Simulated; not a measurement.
```cif
data_structure
_symmetry_space_group_name_H-M 'P 1'
_symmetry_Int_Tables_number 1
_cell_length_a 6.7397
_cell_length_b 8.7009
_cell_length_c 8.7009
_cell_angle_alpha 113.578
_cell_angle_beta 104.963
_cell_angle_gamma 104.963
_cell_volume 412.41
loop_
_atom_site_label
_atom_site_type_symbol
_atom_site_fract_x
_atom_site_fract_y
_atom_site_fract_z
_atom_site_occupancy
Sr1 Sr 0.85527 0.43033 0.13965 1
Sr2 Sr 0.14420 0.57464 0.86211 1
Sr3 Sr 0.57143 0.28571 0.42857 1
Sr4 Sr 0.43220 0.71926 0.57319 1
Sr5 Sr 0.71065 0.85217 0.28395 1
Sr6 Sr 0.99866 0.99679 0.99503 1
Sr7 Sr 0.28758 0.14109 0.71749 1
Nb1 Nb 0.07143 0.28571 0.42857 1
Ti1 Ti 0.35987 0.42741 0.13839 1
Ti2 Ti 0.78299 0.14402 0.71875 1
Ti3 Ti 0.65005 0.57590 0.86045 1
Ti4 Ti 0.92468 0.71759 0.57027 1
Ti5 Ti 0.21818 0.85384 0.28687 1
Ti6 Ti 0.49280 0.99553 0.99669 1
O1 O 0.21576 0.35731 0.28433 1
O2 O 0.50098 0.50020 0.99947 1
O3 O 0.92710 0.21412 0.57281 1
O4 O 0.78574 0.64350 0.71415 1
O5 O 0.07143 0.78571 0.42857 1
O6 O 0.35712 0.92793 0.14299 1
O7 O 0.64188 0.07123 0.85767 1
O8 O 0.36000 0.42995 0.64440 1
O9 O 0.64270 0.57130 0.35637 1
O10 O 0.07143 0.28571 0.92857 1
O11 O 0.93008 0.71481 0.07215 1
O12 O 0.21278 0.85662 0.78499 1
O13 O 0.50016 0.00013 0.50078 1
O14 O 0.78286 0.14147 0.21274 1
O15 O 0.14417 0.06988 0.35698 1
O16 O 0.42795 0.21351 0.07078 1
O17 O 0.85636 0.92930 0.64306 1
O18 O 0.71490 0.35792 0.78636 1
O19 O 0.99869 0.50154 0.50016 1
O20 O 0.28650 0.64213 0.21409 1
O21 O 0.57143 0.78571 0.92857 1
```

The SCF solution may not be the lowest one; the program warned that a starting moment wasn't kept; spin-polarised, but the moments vanished.

Theory: DFT PBEsol, scalar-relativistic, plane waves, PAW.

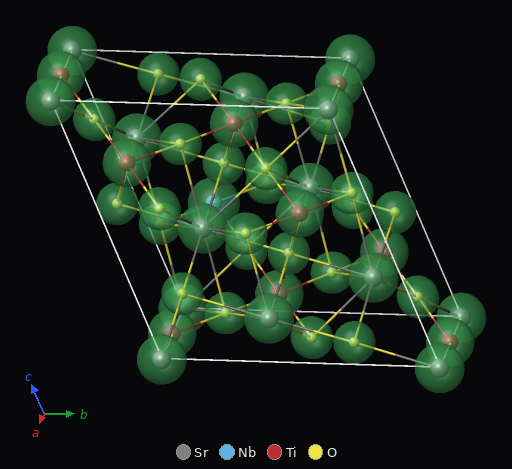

Sr7Ti6NbO21 (cell with a defect). Isosurface of the valence charge density (pseudo) at 1.5 e/Å³ (green), seen at an oblique angle. Sticks mark near contacts.

Q: What does this surface tell about the bonding?

A: At this value the density breaks into separate islands; it holds about 60 % of the electrons treated as valence (semicore included). It bridges none of the near contacts. It is pinched off along the sampled Ti–O (1.91 Å), Nb–O (1.96 Å), Sr–O (2.72 Å) and Ti–O (1.96 Å) contacts. On the grid the lowest density along these lines, outside the cores, is 0.78 e/Å³ (Ti–O, 1.91 Å), 0.91 e/Å³ (Nb–O, 1.96 Å), 0.16 e/Å³ (Sr–O, 2.72 Å) and 0.7 e/Å³ (Ti–O, 1.96 Å).

The PBEsol relaxation behind this (35 atoms in its input) took 2.6 min of wall time on 8 threads of Arm Neoverse V2, with a peak memory of 2.7 GiB. The command was `dft run input.yaml --threads 8 --pin off --max-ram 16384MiB --backend cpu --events-out ev --progress --plain --runs-dir out`. The host was shared with other jobs. The program was a development build.
